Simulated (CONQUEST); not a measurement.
**Al: density-of-states run**

Al (Im-3m, 2 atoms in the cell), computed with Kohn-Sham DFT of a periodic cell, PW91, PseudoDojo NC PBE, no spin polarisation (CONQUEST 1.3).

The structure derives from a Materials Project entry. It belongs to a series of runs on one base structure; here: volume scaled by 0.8.

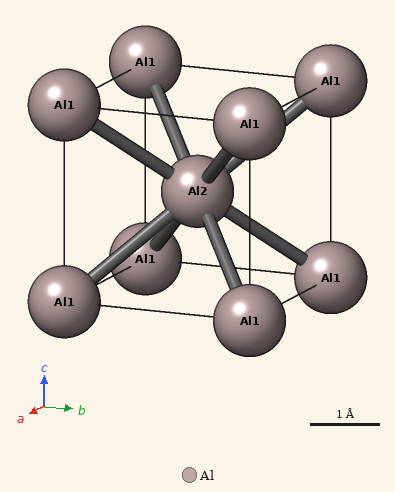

Fig. 1: The input geometry (ball-and-stick view of the cell of the calculation, seen slightly off an axis; atoms are numbered from 1 in the order of the input). Near neighbours in the crystal (not all of them lie inside the picture): Al has 8 Al at 2.56 Å.

### The input
```
IO.Title Al
IO.Coordinates coords.dat
IO.FractionalAtomicCoords T
IO.Iprint 2
IO.Iprint_init 1
General.NumberOfSpecies 1
General.PseudopotentialType hamann
General.FunctionalType -109134
General.DifferentFunctional T
AtomMove.TypeOfRun static
AtomMove.FullStress T
Grid.GridCutoff 80
DM.SolutionMethod diagon
Diag.MPMesh T
Diag.GammaCentred T
Diag.MPMeshX 7
Diag.MPMeshY 7
Diag.MPMeshZ 7
Diag.kT 0.00367493
minE.SCTolerance 1e-6
SC.MaxIters 100
IO.AtomChargeOutput T
IO.writeDOS T
IO.write_proj_DOS T
%block ChemicalSpeciesLabel
1 26.980 Al
%endblock
```

Run on 1 thread of AMD EPYC (Zen 3), 64 GiB of memory available, shared host.

Launch command:
```bash
Conquest, then PostProcessCQ with the Process lines added to Conquest_input
```

### The program's output
```
Simulation cell dimensions:     5.5828 a0 x     5.5828 a0 x     5.5828 a0

      Atomic coordinates (a0)
         Atom         X         Y         Z  Species
            1    0.0000    0.0000    0.0000        1
            2    2.7914    2.7914    2.7914        1

         Monkhorst-Pack mesh:   7 x   7 x   7 gamma-centred
        This calculation includes non-local pseudopotentials,
         with a maximum core radius of      8.23709393

    Job title: Al
    Job to be run: static calculation

    Ground state search:
      Support functions represented with PAO basis
      1:1 PAO to SF mapping
      Non-spin-polarised electrons
      Solving for the K matrix using diagonalisation
      Using Fermi-Dirac smearing

    Integration grid size:     24 x   24 x   24

    Integration grid spacing:  0.233 a0 x 0.233 a0 x 0.233 a0

    Number of species:  1
    --------------------------------------------------------
    |   #  mass (au)  Charge (e)  SF Rad (a0)  NSF  Label  |
    --------------------------------------------------------
    |   1     26.980       3.000        8.607   13  Al     |
    --------------------------------------------------------
          SCF tolerance:                 0.00000100
          SCF iterations:               100

    LibXC version:  6. 2. 2
    Using the GGA functional Perdew & Wang 91
    Using the GGA functional Perdew & Wang 91

           radial cut-off to be used is taken to be max PAO cut-off radius for this species:    8.237094

           greatest ang. mom. for making density from PAOs:  2
    Minimum blocs/proc is      216. Maximum blocs/proc is      216
    set_atom_dens: In set_atomic_density, electrons :       6.000000000000
 matrix_size & matrix_size_padH =           26          26

    Screened ion int: energy:      -1.995497142743 Ha

    new_SC_potl: Starting.  Tolerance:  0.10000E-05

    PulayMixSC: Starting Pulay mixing, A_up =  0.500 A_dn =  0.500
    PulayMixSC: Spin non-polarised calculation.
          Harris-Foulkes Energy            :        -4.596490972877378 Ha
          GroundState Energy (E-(1/2)TS)   :        -4.596836909363729 Ha
          Free Energy (E-TS)               :        -4.597182845850081 Ha
          DFT Total Energy                 :        -4.595175146786222 Ha
          Total number of electrons        :         6.000000000000049
    PulayMixSC: Pulay iteration     1 residual:              0.50752E-02
          Harris-Foulkes Energy            :        -4.595468468732236 Ha
          GroundState Energy (E-(1/2)TS)   :        -4.595818343783256 Ha
          Free Energy (E-TS)               :        -4.596168218834277 Ha
          DFT Total Energy                 :        -4.595184293071439 Ha
          Total number of electrons        :         6.000019939138570
    PulayMixSC: Pulay iteration     2 residual:              0.25019E-02
          Harris-Foulkes Energy            :        -4.595182560249858 Ha
          GroundState Energy (E-(1/2)TS)   :        -4.595535428858339 Ha
          Free Energy (E-TS)               :        -4.595888297466819 Ha
          DFT Total Energy                 :        -4.595182593320743 Ha
          Total number of electrons        :         6.000040232019014
    PulayMixSC: Pulay iteration     3 residual:              0.21707E-04
          Harris-Foulkes Energy            :        -4.595182803982019 Ha
          GroundState Energy (E-(1/2)TS)   :        -4.595535675902487 Ha
          Free Energy (E-TS)               :        -4.595888547822954 Ha
          DFT Total Energy                 :        -4.595182802851625 Ha
          Total number of electrons        :         6.000039137826275
    PulayMixSC: Pulay iteration     4 residual:              0.62760E-05
          Harris-Foulkes Energy            :        -4.595183324329140 Ha
          GroundState Energy (E-(1/2)TS)   :        -4.595536187912339 Ha
          Free Energy (E-TS)               :        -4.595889051495537 Ha
          DFT Total Energy                 :        -4.595183324329523 Ha
          Total number of electrons        :         6.000039346018693
    PulayMixSC: Pulay iteration     5 residual:              0.11225E-06
    PulayMixSC: Reached SCF tolerance of  0.11225E-06 after      5 iterations
      | Number of electrons      =         6.000039
      |* band energy as 2Tr[K.H] =        -2.623827999865091 Ha
      |  screened ion-ion energy =        -1.995497142743363 Ha
      |  Ha correction           =        -0.005881317048218 Ha
      |  XC correction           =         0.030023263510940 Ha
      | GS Energy as E-(1/2)TS   =        -4.595536187912339 Ha
      | Free Energy as E-TS      =        -4.595889051495537 Ha
      |* Harris-Foulkes energy   =        -4.595183324329140 Ha
      |* DFT total energy        =        -4.595183324329523 Ha
      |  estimated accuracy      =         0.000000000000383 Ha
    get_E_and_F: Change in energy during last step of electronic optimisation: -0.52035E-06

    BIBLIOGRAPHY: Please consider citing the following references in the conquest.bib file

    CONQUEST:         Bowler2002pt, Miyazaki2004, Nakata2020
    Basis:            Bowler2019
    DM:               Bowler:2006xr
    Pseudopotentials: Hamann2013, Bowler2019
    XC references from LibXC:
      J. P. Perdew. In P. Ziesche and H. Eschrig, editors, Proceedings of the 75. WE-Heraeus-Seminar and 21st Annual Internati
      J. P. Perdew, J. A. Chevary, S. H. Vosko, K. A. Jackson, M. R. Pederson, D. J. Singh, and C. Fiolhais.,  Phys. Rev. B 46
      J. P. Perdew. In P. Ziesche and H. Eschrig, editors, Proceedings of the 75. WE-Heraeus-Seminar and 21st Annual Internati
      J. P. Perdew, J. A. Chevary, S. H. Vosko, K. A. Jackson, M. R. Pederson, D. J. Singh, and C. Fiolhais.,  Phys. Rev. B 46

    Warnings written to file Conquest_warnings; please check
```

### File PostProcessCQ.log
```
CONQUEST charge density conversion and STM image simulation

D. R. Bowler (UCL) and A. Nakata (NIMS)

  Creating projected density of states (pDOS); also generating DOS

  Calculating density of states (DOS)
    Reading k-points from eigenvalues file, not setting from input file
    Fermi level:     -0.24610 Ha   (=    -6.697 eV)
  Reading bands between   -0.100E+13Ha and    0.100E+13Ha
  Bands     1 to    26 were written out by CONQUEST
  DOS lower limit set by user:     -1.04610 Ha
  DOS upper limit set by user:      0.25390 Ha
  Sigma set by user:     0.002000 Ha
  Dividing DOS into   501 bins of width     0.002632 Ha
 iDOS_low is    0.0000000000000000
  DOS between      -1.054 Ha and Ef integrates to        6.000 electrons
  DOS between      -1.054 Ha and       0.262 Ha integrates to       17.487 electrons

  Calculating projected density of states (DOS)
    Resolving in l
    Producing pDOS for all atoms in cell
  Opening block file: hilbert_make_blk.dat
  Original run on        1 processors
  Results of integrating pDOS between      -1.054 and       0.262 Ha (electrons per atom).
       Atom       Total        l=0        l=1        l=2
          1       3.000      0.838      0.804      1.358
          2       3.000      0.838      0.804      1.358
  Integrated pDOS:       6.000 electrons
```

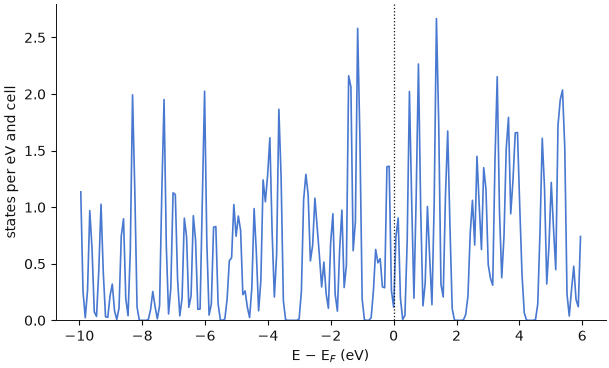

Fig. 2: Density of states from the levels on the mesh of the run, whose fine structure reflects that mesh, with energies from the Fermi level of the run. At the top of the window the curve may fall because the computed bands end.

### Key numbers

```json
{"quantity": "outcome", "value": "converged"}
{"quantity": "space group (tolerance 0.01 Å)", "value": "Im-3m (229)"}
{"quantity": "electrons treated", "value": "6"}
{"quantity": "free energy", "value": "−125.0605 eV"}
{"quantity": "Fermi energy of the self-consistent step", "value": "−6.697 eV"}
{"quantity": "gap on the k-point mesh", "value": "none (metallic)"}
{"quantity": "wall time", "value": "59 s"}
{"quantity": "peak memory", "value": "0.22 GiB"}
```

### Remarks

Further notes kept with the run: read_and_write: Functional in input file differs to pseudopotential but proceeding: -109134 101. Points of doubt noted for this run: potential of other functional.
